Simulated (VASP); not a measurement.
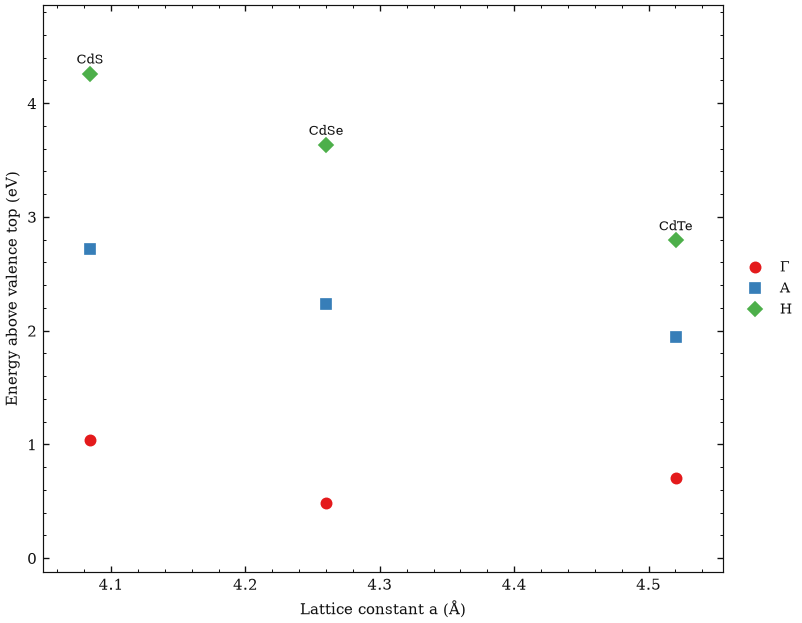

Lowest conduction level at each named k point, counted from the valence-band top at Γ, for three wurtzite crystals against the lattice constant, each in the cell that this method relaxed. All by VASP with LDA, without spin-orbit coupling, no moments; potentials: VASP PAW LDA potentials, release 64 (Cd, S) (CdS); VASP PAW LDA potentials, release 64 (Cd, Se) (CdSe); VASP PAW LDA potentials, release 64 (Cd, Te) (CdTe).

**How does the value at Γ change from S to Te?**

CdS 1.04, CdSe 0.48 and CdTe 0.70 eV: it doesn't move in one direction down the group.

**With the valence top at Γ, which of these have their lowest conduction level there too?**

CdS, CdSe and CdTe (direct among these points).

| compound | a (Å) | k mesh | Γ (eV) | A (eV) | H (eV) |
| --- | --- | --- | --- | --- | --- |
| CdS | 4.084 | 9×9×4 | 1.04 | 2.72 | 4.26 |
| CdSe | 4.260 | 9×9×6 | 0.48 | 2.23 | 3.63 |
| CdTe | 4.520 | 9×9×4 | 0.70 | 1.94 | 2.79 |

LDA, GGA and most meta-GGA functionals understate gaps. Spin-orbit coupling is left out, which matters for Te and Se. CdS and CdSe: the cell was derived from a database entry in an earlier step, so it needn't be the measured one. The usual form of CdTe is zincblende. The cell was derived from a database entry in an earlier step, so it needn't be the measured one.

Timing: 3 timed runs behind this (LDA cell relaxation; inputs of 4 atoms) took 3.5 to 5.7 min of wall time each, on one MPI rank of various Intel Xeon processors. Launch command: `mpirun -np 1 vasp_std > vasp.out`. The hosts were shared, so the times are rough.
